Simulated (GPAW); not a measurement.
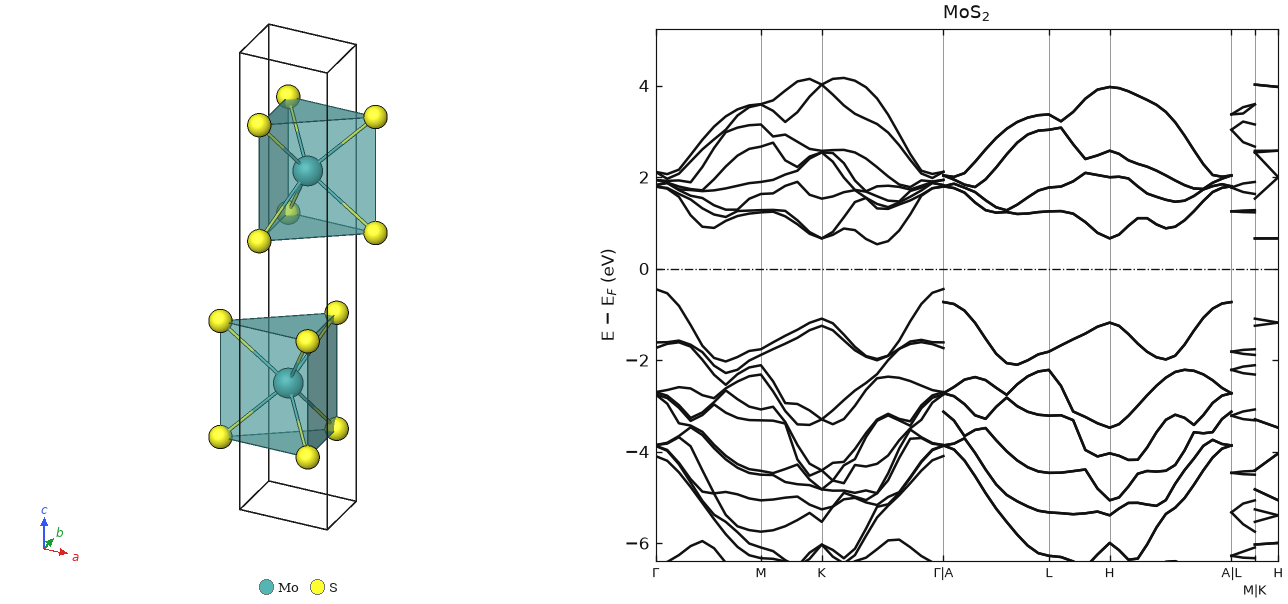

Band structure, beside the structure. Energies are counted from the Fermi level.

System: MoS₂, space group P6_3/mmc, 6 atoms in the cell.

```cif
data_structure
_symmetry_space_group_name_H-M 'P6_3/mmc'
_symmetry_Int_Tables_number 194
_cell_length_a 3.1690
_cell_length_b 3.1690
_cell_length_c 12.3240
_cell_angle_alpha 90.000
_cell_angle_beta 90.000
_cell_angle_gamma 120.000
_cell_volume 107.18
loop_
_atom_site_label
_atom_site_type_symbol
_atom_site_symmetry_multiplicity
_atom_site_Wyckoff_symbol
_atom_site_fract_x
_atom_site_fract_y
_atom_site_fract_z
_atom_site_occupancy
Mo1 Mo 2 c 0.66667 0.33333 0.75000 1
S1 S 4 f 0.66667 0.33333 0.37700 1
```

Level of theory: r2SCAN, GPAW PAW data sets (gpaw-data 1.2.1), no spin polarisation, no spin-orbit coupling, 6×6×2 k mesh, 600 eV cutoff, Fermi-Dirac smearing of 0.05 eV; code GPAW.

Read off the fundamental gap and say whether it is direct.

The material is gapped. The gap along this path is 0.98 eV and indirect, from the valence-band top at Γ to the conduction-band bottom between K and Γ; the smallest direct gap is 1.75 eV, at K.

How many bands meet at the valence-band top?

The top valence level at Γ is a single band, not degenerate (spin aside).

What are the direct gaps at M, L and K?

The direct gaps are 2.99 eV at M, 3.07 eV at L and 1.75 eV at K.

The PAW data sets were made with another functional. Spin-orbit coupling is left out, which matters for Mo. LDA, GGA and most meta-GGA functionals understate gaps.

The r2SCAN band structure behind this (6 atoms in its input) took 8.1 min on one thread of Arm Neoverse V2. The host was shared with other jobs, which can slow a run.
